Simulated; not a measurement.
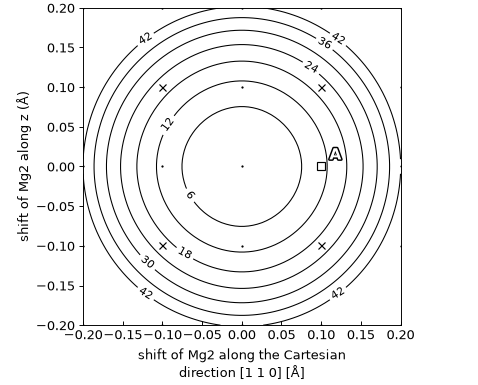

LiMg (Pm-3m, No. 221; 2 atoms in the cell). Atom Mg2 is moved over a plane while all other atoms and the cell stay fixed (its periodic images move with it) (x, y and z along the cube axes). The first coordinate is: shift of Mg2 along the Cartesian direction [1 1 0]; the second: shift of Mg2 along z. The scan uses a 5 × 5 grid; 8 points were computed and 13 follow by symmetry. At 4 points there is no value. Points are written as (first, second). Energies are in meV per cell, from the lowest grid point. The reference cell is the one listed in the database, not relaxed at this level. Computed with DFT PBEsol, scalar-relativistic, plane waves, PAW. Settings: cutoff 420 eV, k-mesh 14×14×14, gaussian smearing 0.15 eV, no spin polarisation.

Drawn: contour lines labelled in meV (none above 42), crosses at grid points without a value, dots at the grid points, the point A. Between grid points the surface is interpolated.

### Which way does the force act at A, and how strong is it?

A, at (0.1 Å, 0.0 Å), is not a stationary point. The computed force is 0.21 eV/Å in the plane, pointing left in the picture (components −0.21 and 0.00 eV/Å).
